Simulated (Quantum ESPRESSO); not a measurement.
# Mo (Im-3m) in Quantum ESPRESSO: equation of state

How stiff is Mo in PBE, and what volume does it want? The cell is scaled to several volumes.

Everything below comes from runs of Quantum ESPRESSO 7.5. Logs are shortened: lines on timing, memory, paths and dates and some standing lists are left out, and cuts for length are marked.

## Step 1: Starting point

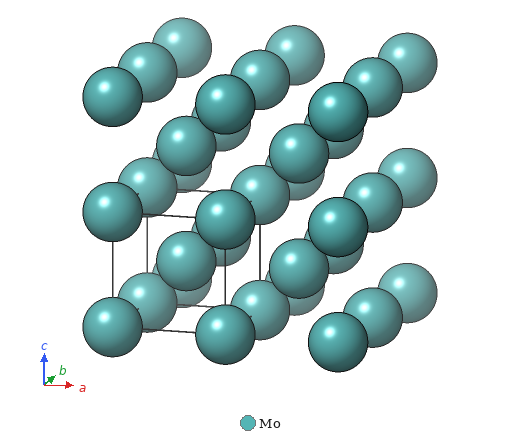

The structure, seen slightly off an axis (molybdenum teal).

## Step 2: Single point, PBE, 14.94 Å³/atom

pw.in

```
&CONTROL
  calculation = 'scf'
  prefix = 'pwscf'
  outdir = './tmp'
  pseudo_dir = './pseudo'
  tprnfor = .true.
  tstress = .true.
  disk_io = 'nowf'
/
&SYSTEM
  ibrav = 0
  nat = 1
  ntyp = 1
  ecutwfc = 60
  nbnd = 13
  occupations = 'smearing'
  smearing = 'fd'
  degauss = 0.00367493
/
&ELECTRONS
  conv_thr = 2d-10
  electron_maxstep = 120
  mixing_beta = 0.5
/
ATOMIC_SPECIES
Mo    95.9500 Mo_ONCV_PBE-1.0.oncvpsp.upf
CELL_PARAMETERS angstrom
  -1.5514772677    1.5514772677    1.5514772677
   1.5514772677   -1.5514772677    1.5514772677
   1.5514772677    1.5514772677   -1.5514772677
ATOMIC_POSITIONS crystal
Mo     0.0000000000    0.0000000000    0.0000000000
K_POINTS automatic
12 12 12 0 0 0
```

Potentials or basis: SSSP 1.3 efficiency PBE.

Started as:

```
> OMP_NUM_THREADS=1 pw.x -in pw.in > pw.out
```

pw.out:

```text
This program is part of the open-source Quantum ESPRESSO suite
     for quantum simulation of materials; please cite
[... 6 lines left out ...]
     using ibrav=0 with symmetry is DISCOURAGED, use correct ibrav instead

     Subspace diagonalization in iterative solution of the eigenvalue problem:
     a serial algorithm will be used

     G-vector sticks info
     --------------------
     sticks:   dense  smooth     PW     G-vecs:    dense   smooth      PW
     Sum         467     467    173                 6363     6363    1505

     Using Slab Decomposition

     bravais-lattice index     =            0
     lattice parameter (alat)  =       5.0781  a.u.
     unit-cell volume          =     100.8075 (a.u.)^3
     number of atoms/cell      =            1
     number of atomic types    =            1
     number of electrons       =        14.00
     number of Kohn-Sham states=           13
     kinetic-energy cutoff     =      60.0000  Ry
     charge density cutoff     =     240.0000  Ry
     scf convergence threshold =      2.0E-10
     mixing beta               =       0.5000
     number of iterations used =            8  plain     mixing
     Exchange-correlation= PBE
                           (   1   4   3   4   0   0   0)

     celldm(1)=   5.078143  celldm(2)=   0.000000  celldm(3)=   0.000000
     celldm(4)=   0.000000  celldm(5)=   0.000000  celldm(6)=   0.000000

     crystal axes: (cart. coord. in units of alat)
               a(1) = (  -0.577350   0.577350   0.577350 )
               a(2) = (   0.577350  -0.577350   0.577350 )
               a(3) = (   0.577350   0.577350  -0.577350 )

     reciprocal axes: (cart. coord. in units 2 pi/alat)
               b(1) = (  0.000000  0.866025  0.866025 )
               b(2) = (  0.866025  0.000000  0.866025 )
               b(3) = (  0.866025  0.866025  0.000000 )

     PseudoPot. # 1 for Mo read from file:
     Mo_ONCV_PBE-1.0.oncvpsp.upf
     Pseudo is Norm-conserving, Zval = 14.0
     Generated using ONCVPSP code by D. R. Hamann
     Using radial grid of 1526 points,  6 beta functions with:
                l(1) =   0
                l(2) =   0
                l(3) =   1
                l(4) =   1
                l(5) =   2
                l(6) =   2

     atomic species   valence    mass     pseudopotential
     Mo               14.00    95.95000     Mo( 1.00)

     48 Sym. Ops., with inversion, found

   Cartesian axes

     site n.     atom                  positions (alat units)
         1        Mo     tau(   1) = (   0.0000000   0.0000000   0.0000000  )

     number of k points=    72  Fermi-Dirac smearing, width (Ry)=  0.0037
                       cart. coord. in units 2pi/alat
        k(    1) = (   0.0000000   0.0000000   0.0000000), wk =   0.0011574
        k(    2) = (   0.0721688   0.0721688   0.0000000), wk =   0.0138889
        k(    3) = (   0.1443376   0.1443376   0.0000000), wk =   0.0138889
        k(    4) = (   0.2165064   0.2165064   0.0000000), wk =   0.0138889
        k(    5) = (   0.2886751   0.2886751   0.0000000), wk =   0.0138889
        k(    6) = (   0.3608439   0.3608439   0.0000000), wk =   0.0138889
[... 64 lines left out ...]
        k(   71) = (  -0.8660254  -0.0721688  -0.0721688), wk =   0.0138889
        k(   72) = (  -0.8660254  -0.8660254  -0.8660254), wk =   0.0011574

     Dense  grid:     6363 G-vectors     FFT dimensions: (  25,  25,  25)

     Initial potential from superposition of free atoms

     starting charge      13.9990, renormalised to      14.0000
     Starting wfcs are   10 randomized atomic wfcs +    3 random wfcs

     Self-consistent Calculation

     iteration #  1     ecut=    60.00 Ry     beta= 0.50
     Davidson diagonalization with overlap
     ethr =  1.00E-02,  avg # of iterations =  3.5

     Threshold (ethr) on eigenvalues was too large:
     Diagonalizing with lowered threshold

     Davidson diagonalization with overlap
     ethr =  2.38E-04,  avg # of iterations =  1.6

     total energy              =    -137.13966447 Ry
     estimated scf accuracy    <       0.03433657 Ry

     iteration #  2     ecut=    60.00 Ry     beta= 0.50
     Davidson diagonalization with overlap
     ethr =  2.45E-04,  avg # of iterations =  1.9

     total energy              =    -137.14397735 Ry
     estimated scf accuracy    <       0.00169626 Ry

     iteration #  3     ecut=    60.00 Ry     beta= 0.50
     Davidson diagonalization with overlap
     ethr =  1.21E-05,  avg # of iterations =  2.0

     total energy              =    -137.14407722 Ry
     estimated scf accuracy    <       0.00024342 Ry

     iteration #  4     ecut=    60.00 Ry     beta= 0.50
     Davidson diagonalization with overlap
     ethr =  1.74E-06,  avg # of iterations =  1.4

     total energy              =    -137.14408465 Ry
     estimated scf accuracy    <       0.00000149 Ry

     iteration #  5     ecut=    60.00 Ry     beta= 0.50
     Davidson diagonalization with overlap
     ethr =  1.06E-08,  avg # of iterations =  2.8

     total energy              =    -137.14408532 Ry
     estimated scf accuracy    <       0.00000012 Ry

     iteration #  6     ecut=    60.00 Ry     beta= 0.50
     Davidson diagonalization with overlap
     ethr =  8.52E-10,  avg # of iterations =  2.0

     total energy              =    -137.14408533 Ry
     estimated scf accuracy    <          8.1E-09 Ry

     iteration #  7     ecut=    60.00 Ry     beta= 0.50
     Davidson diagonalization with overlap
     ethr =  5.79E-11,  avg # of iterations =  1.4

     total energy              =    -137.14408533 Ry
     estimated scf accuracy    <          1.2E-09 Ry

     iteration #  8     ecut=    60.00 Ry     beta= 0.50
     Davidson diagonalization with overlap
     ethr =  8.72E-12,  avg # of iterations =  2.0

     End of self-consistent calculation

          k = 0.0000 0.0000 0.0000 (   791 PWs)   bands (ev):

   -38.8663 -12.0330 -12.0330 -12.0330  15.0423  20.9538  20.9538  20.9538
    24.1507  24.1507  37.6184  37.6184  37.6184

          k = 0.0722 0.0722 0.0000 (   779 PWs)   bands (ev):

   -38.8456 -12.1493 -12.0686 -12.0340  15.3615  20.7713  20.9201  21.2611
    23.8939  24.1566  37.8514  38.1563  38.2423

          k = 0.1443 0.1443 0.0000 (   784 PWs)   bands (ev):

   -38.7886 -12.4602 -12.1646 -12.0367  16.1927  20.3086  20.7677  22.1534
    23.5400  24.1999  38.1897  39.3757  39.6713

          k = 0.2165 0.2165 0.0000 (   790 PWs)   bands (ev):

   -38.7098 -12.8701 -12.2933 -12.0406  17.0354  19.7441  20.7926  23.5345
    23.5960  24.3261  37.6474  39.1980  41.9328

          k = 0.2887 0.2887 0.0000 (   806 PWs)   bands (ev):

   -38.6299 -13.2649 -12.4192 -12.0446  17.1825  19.2395  21.7687  23.9567
    24.5413  25.2078  36.2950  37.4512  44.2992

          k = 0.3608 0.3608 0.0000 (   802 PWs)   bands (ev):

   -38.5708 -13.5455 -12.5097 -12.0476  16.9323  18.9002  23.2595  24.2957
    24.7700  26.7668  35.1237  35.5700  41.6301

          k =-0.4330-0.4330 0.0000 (   798 PWs)   bands (ev):

   -38.5489 -13.6466 -12.5424 -12.0487  16.8038  18.7814  24.2072  24.2229
    24.8729  27.4638  34.6766  34.7289  40.5551

          k = 0.1443 0.0722 0.0722 (   791 PWs)   bands (ev):

   -38.8067 -12.3628 -12.1081 -12.0622  15.9475  20.5441  20.6677  21.9253
    23.5234  24.2484  38.2937  38.9828  39.1530

          k = 0.2165 0.1443 0.0722 (   789 PWs)   bands (ev):

   -38.7388 -12.7086 -12.2242 -12.0765  16.8715  20.0464  20.4237  23.1381
    23.3247  24.4323  38.4416  39.4456  40.4896

          k = 0.2887 0.2165 0.0722 (   798 PWs)   bands (ev):

   -38.6593 -13.0894 -12.3702 -12.0834  17.4363  19.5089  20.7616  23.5233
    24.6168  24.8347  37.2192  38.4489  42.5179

          k = 0.3608 0.2887 0.0722 (   792 PWs)   bands (ev):

   -38.5897 -13.4082 -12.4962 -12.0886  17.2915  19.1012  21.9514  23.9700
    24.8885  26.5757  35.8064  36.5408  41.9315

          k = 0.4330 0.3608 0.0722 (   793 PWs)   bands (ev):

   -38.5490 -13.5883 -12.5681 -12.0914  17.0587  18.8845  23.0165  24.1367
    25.2908  27.8706  34.7129  35.2391  40.3380

          k = 0.2887 0.1443 0.1443 (   797 PWs)   bands (ev):

   -38.6701 -13.0040 -12.3404 -12.1325  17.6948  19.7686  20.0323  23.2280
    24.6289  24.9165  38.0392  38.8578  41.2683

          k = 0.3608 0.2165 0.1443 (   792 PWs)   bands (ev):

   -38.6006 -13.2680 -12.5098 -12.1588  17.9507  19.3473  20.5750  23.5143
    24.9424  26.7908  36.4791  37.8317  41.3222

          k = 0.4330 0.2887 0.1443 (   791 PWs)   bands (ev):

   -38.5493 -13.4476 -12.6500 -12.1705  17.7204  19.1197  21.4957  23.9190
    25.1767  28.6701  34.8865  36.3508  39.8625

          k = 0.5052 0.3608 0.1443 (   797 PWs)   bands (ev):

   -38.5303 -13.5110 -12.7034 -12.1741  17.5934  19.0480  21.9128  24.0263
    25.4165  29.5923  33.9684  35.7747  39.3569

          k = 0.4330 0.2165 0.2165 (   784 PWs)   bands (ev):

   -38.5494 -13.3553 -12.7181 -12.2049  18.2235  19.2781  20.6589  23.7882
    25.0546  29.0314  35.0801  36.8508  39.8532

          k = 0.5052 0.2887 0.2165 (   787 PWs)   bands (ev):

   -38.5196 -13.3588 -12.8937 -12.2233  18.1987  19.3561  20.7969  24.1673
    25.1014  31.0342  33.6548  35.4362  39.8013

          k = 0.5774 0.2887 0.2887 (   784 PWs)   bands (ev):

   -38.5087 -13.1570 -13.1570 -12.2389  18.3707  19.9874  19.9874  24.6896
    24.6896  33.0780  33.3952  33.3952  40.5958

          k = 0.1443 0.1443 0.1443 (   803 PWs)   bands (ev):

   -38.7558 -12.6587 -12.1177 -12.1177  16.7130  20.1266  20.1266  23.1764
    23.9166  23.9166  38.8894  39.3923  39.3923

          k = 0.2165 0.2165 0.1443 (   796 PWs)   bands (ev):

   -38.6855 -12.9844 -12.2636 -12.1309  17.6354  19.5815  19.9051  23.8479
    24.2830  24.8459  38.3115  38.9529  40.5003

          k = 0.2887 0.2887 0.1443 (   799 PWs)   bands (ev):

   -38.6145 -13.2738 -12.4368 -12.1442  17.8311  19.1502  20.7142  24.0560
    24.5878  26.7322  36.8444  37.2096  41.1222
[... 178 lines left out ...]
   -38.5232 -12.8566 -12.8566 -12.8566  19.6813  19.6813  19.6813  25.0083
    25.0083  32.6029  34.4684  34.4684  34.4684

          k = 0.0000 0.0000 0.4330 (   811 PWs)   bands (ev):

   -38.5761 -12.9023 -12.5771 -12.5771  18.5967  19.5242  21.7557  21.7557
    23.3280  26.1008  38.0989  41.3390  41.7783

          k =-0.0000-0.0722 0.5052 (   790 PWs)   bands (ev):

   -38.5082 -13.1171 -12.7139 -12.6310  18.5485  18.8733  21.8347  22.4185
    24.6379  26.9726  37.7024  40.0200  40.1951

          k = 0.0000-0.1443 0.5774 (   787 PWs)   bands (ev):

   -38.4579 -13.3206 -12.8121 -12.6184  17.9738  18.8724  21.6629  22.7274
    26.2564  28.7804  35.5907  38.0124  40.0281

          k = 0.0722-0.0722 0.5774 (   787 PWs)   bands (ev):

   -38.4519 -13.2212 -12.8833 -12.6773  18.0977  18.4842  21.9611  23.3112
    25.4729  28.5094  36.5681  37.6774  40.4237

          k =-0.8660-0.2165-0.2165 (   792 PWs)   bands (ev):

   -38.4394 -13.3975 -12.8476 -12.6103  17.7616  18.8821  21.5882  22.7473
    27.0391  30.3874  33.7341  37.0633  40.2641

          k =-0.7939-0.1443-0.2165 (   784 PWs)   bands (ev):

   -38.4192 -13.2983 -12.9940 -12.6703  17.7837  18.2832  21.7826  23.9279
    26.3127  30.8197  34.1632  35.8664  41.4921

          k =-0.7217-0.1443-0.1443 (   790 PWs)   bands (ev):

   -38.4050 -13.1854 -13.1854 -12.6686  17.8882  17.8882  21.6682  25.4541
    25.4541  33.3603  33.3603  33.4279  42.6907

          k =-0.0000-0.0000 0.5774 (   787 PWs)   bands (ev):

   -38.4464 -13.0961 -12.8558 -12.8558  17.9470  18.3391  23.1665  23.1665
    24.8105  27.8325  38.0186  38.0186  39.3908

          k = 0.0000-0.0722 0.6495 (   792 PWs)   bands (ev):

   -38.4007 -13.2069 -12.9574 -12.8883  17.4590  17.8535  23.5101  23.8390
    26.0437  29.4999  35.3567  36.0352  41.0502

          k =-0.8660-0.1443-0.1443 (   794 PWs)   bands (ev):

   -38.3839 -13.2688 -12.9942 -12.8777  17.3072  17.6452  23.5106  24.0259
    26.8381  31.3909  33.1089  35.0783  42.2227

          k =-0.7939-0.0722-0.1443 (   796 PWs)   bands (ev):

   -38.3710 -13.2031 -13.0950 -12.9068  17.1859  17.3608  23.6767  25.2635
    26.3337  31.3719  33.7615  33.9134  42.5722

          k = 0.0000 0.0000 0.7217 (   792 PWs)   bands (ev):

   -38.3585 -13.1414 -13.0616 -13.0616  16.9451  17.1620  25.1909  25.1909
    26.1055  30.4159  34.0589  34.0589  42.1812

          k =-0.8660-0.0722-0.0722 (   802 PWs)   bands (ev):

   -38.3430 -13.1728 -13.0992 -13.0684  16.8007  16.8683  25.5293  25.7450
    26.6952  31.8196  32.3711  33.0422  43.3456

          k =-0.8660-0.8660-0.8660 (   784 PWs)   bands (ev):

   -38.3280 -13.1372 -13.1372 -13.1372  16.6033  16.6033  26.6438  26.6438
    26.6438  31.9211  31.9211  31.9211  43.0258

     the Fermi energy is    22.3633 ev

!    total energy              =    -137.14408533 Ry
     estimated scf accuracy    <          6.9E-12 Ry
     smearing contrib. (-TS)   =      -0.00015484 Ry
     internal energy E=F+TS    =    -137.14393050 Ry

     The total energy is F=E-TS. E is the sum of the following terms:
     one-electron contribution =     -17.33570720 Ry
     hartree contribution      =      17.54732670 Ry
     xc contribution           =     -15.71126566 Ry
     ewald contribution        =    -121.64428433 Ry

     convergence has been achieved in   8 iterations

     Forces acting on atoms (cartesian axes, Ry/au):

     atom    1 type  1   force =     0.00000000    0.00000000    0.00000000

     Total force =     0.000000     Total SCF correction =     0.000000

     Computing stress (Cartesian axis) and pressure

          total   stress  (Ry/bohr**3)                   (kbar)     P=      158.86
   0.00107988   0.00000000   0.00000000          158.86        0.00        0.00
   0.00000000   0.00107988   0.00000000            0.00      158.86        0.00
   0.00000000   0.00000000   0.00107988            0.00        0.00      158.86

=------------------------------------------------------------------------------=
   JOB DONE.
=------------------------------------------------------------------------------=
```

Wall time 9 s (1 thread of Intel Xeon Platinum 8259CL at 2.50GHz (Skylake/Cascade Lake), shared host); peak memory 0.06 GiB.

What came out:

```
Free energy            : -1865.9403 eV
Pressure               : 15.9 GPa
Band gap on the k mesh : none (metal or under the smearing width)
```

## Step 3: Single point, PBE, 15.26 Å³/atom

pw.in: that of step 2 with these lines changed.

```diff
@@ -27,5 +27,5 @@
 CELL_PARAMETERS angstrom
-  -1.5514772677    1.5514772677    1.5514772677
-   1.5514772677   -1.5514772677    1.5514772677
-   1.5514772677    1.5514772677   -1.5514772677
+  -1.5624035240    1.5624035240    1.5624035240
+   1.5624035240   -1.5624035240    1.5624035240
+   1.5624035240    1.5624035240   -1.5624035240
 ATOMIC_POSITIONS crystal
```

Potentials or basis: SSSP 1.3 efficiency PBE.

Started as:

```
> OMP_NUM_THREADS=1 pw.x -in pw.in > pw.out
```

Wall time 12 s (1 thread of Intel Xeon Platinum 8259CL at 2.50GHz (Skylake/Cascade Lake), shared host); peak memory 0.06 GiB.

Results (log left out):

```yaml
Free_energy: -1865.9653 eV
Pressure: 9.3 GPa
Band_gap_on_the_k_mesh: none (metal or under the smearing width)
```

(Part 1 of 2 ends here.)
